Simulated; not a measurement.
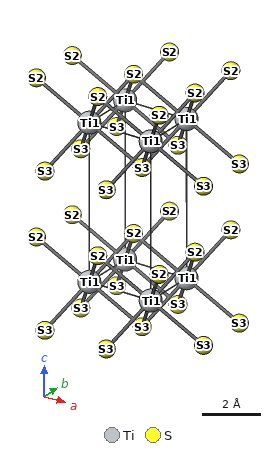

This is the input geometry for a relaxation of solid TiS2 (set up in P-3m1). A ball-and-stick model of the cell of the calculation, seen slightly off an axis.

Level of theory: DFT PBE, scalar-relativistic, plane waves, PAW.

Input
```yaml
crystal:
  lattice:
    - [3.41200067, 0.0, 0.0]
    - [-1.70600034, 2.95487926, 0.0]
    - [0.0, 0.0, 5.69500017]
  atoms:
    - { symbol: Ti, position: [0.0, 0.0, 0.0] }
    - { symbol: S, position: [0.33333333, 0.66666667, 0.25] }
    - { symbol: S, position: [0.66666667, 0.33333333, 0.75] }
basis:
  ecutwfc: 420
kpoints:
  mp_grid: { grid: [18, 18, 8] }
hamiltonian:
  xc: pbe
scf:
  occupations: { method: gaussian, width: 0.1 }
output:
  forces: true
  stress: true
  eigenvalues: true
  write_density: true
  write_potential: true
  elf: true
  volumetric_format: npy
relax:
  adjacent_minimum: "off"
  f_tol: 0.01
  max_steps: 80
  cell: { stress_tol: 0.05 }
```

Command:
```bash
dft run input.yaml --threads 1 --pin off --max-ram 2560MiB --backend cpu --events-out ev --progress --plain --runs-dir out
```

Question: What does the optimiser find from here?

Answer: The largest moves relative to the cell, 0.23 Å, are those of S2 and S3. S2 goes along −c. Ti stays in place. The volume changes by +15.7 %, with a = b 3.412 → 3.416 Å (+0.1 %), c 5.695 → 6.574 Å (+15.4 %). The space group stays P-3m1 (No. 164). After 9 accepted moves (11 points after the start) the energy has fallen by 12.0 meV per atom. Largest force component: 0.15 eV/Å at the start, 0.00069 eV/Å at the end. Pressure: 0.42 GPa at the start and 0.00 GPa at the end. The SCF was repeated twice at an unchanged geometry on a basis and grid sized afresh for the cell, which shifted the energy by 0.7 meV per atom at most.

The end point in the same view:

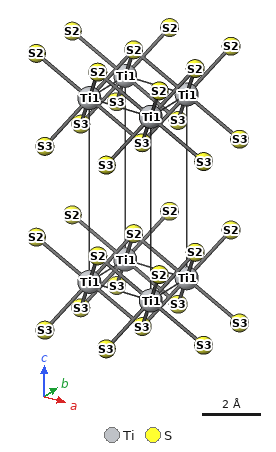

Limits of the set-up: without a dispersion correction the spacing of layers or molecules that only dispersion holds together is unreliable.

Cost: the PBE cell relaxation behind this (3 atoms in its input) took 1.7 min of wall time on one thread of Intel Xeon 6975P-C (Granite Rapids), with a peak memory of 0.59 GiB. The host was shared with other jobs. The program was a development build.
